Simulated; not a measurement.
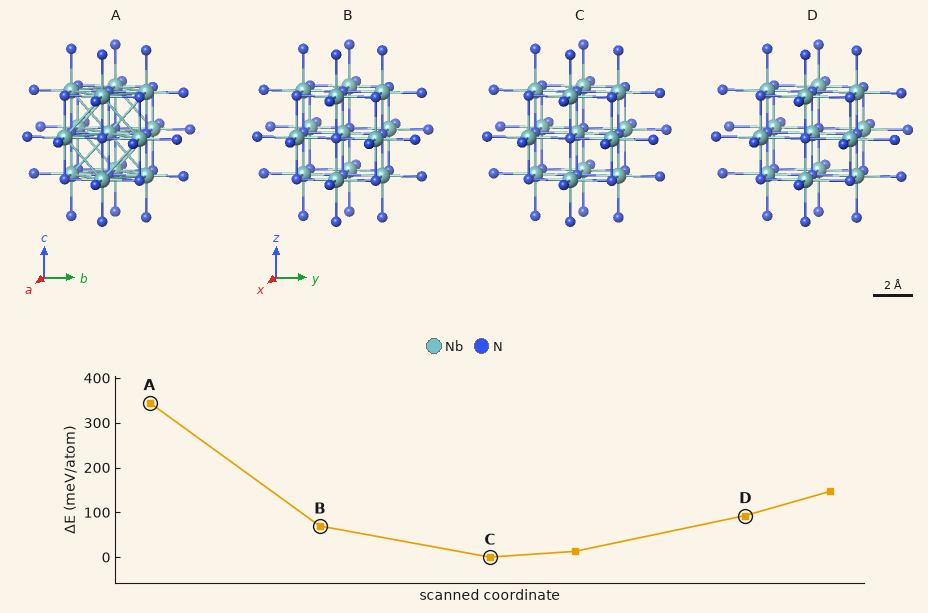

Frames of a one-coordinate scan of crystalline NbN (Fm-3m). x, y and z are the Cartesian axes of the input. A ball-and-stick model of the conventional cell (4 times the calculation's cell), seen along the a axis, with a slight tilt. Lengths and directions refer to the drawn axes.

All numbers below come from DFT r2SCAN, scalar-relativistic, plane waves, PAW. (plane-wave cutoff 500 eV; k-point mesh 24 × 24 × 24; occupations gaussian; smearing width 0.15 eV; no spin polarisation). Energies (free energies at the smearing named) are counted from the relaxed crystal.

What is being scanned?

Answer. The cell is strained along y alone, with the atoms kept at their fractional coordinates. In the frames the strain is −0.10 (A), −0.05 (B), 0.00 (C), 0.075 (D). Of the computed points the lowest is at the strain 0.00, 0 meV/atom. The end points stand at 345 meV/atom (−0.10) and 147 meV/atom (0.10). The distortion takes the space group from Fm-3m to I4/mmm. At the strain −0.10 the cell of the drawing goes b 4.412 → 3.971 Å.

Timing: 6 of the runs behind this (r2SCAN single point; inputs of 2 atoms) took 23 to 49 s of wall time each (median 47 s), on one thread of Arm Neoverse V1. Launch command: `dft run input.yaml --threads 1 --pin off --max-ram 2560MiB --backend cpu --events-out ev --progress --plain --runs-dir out`. The hosts were shared, and the program was a development build.
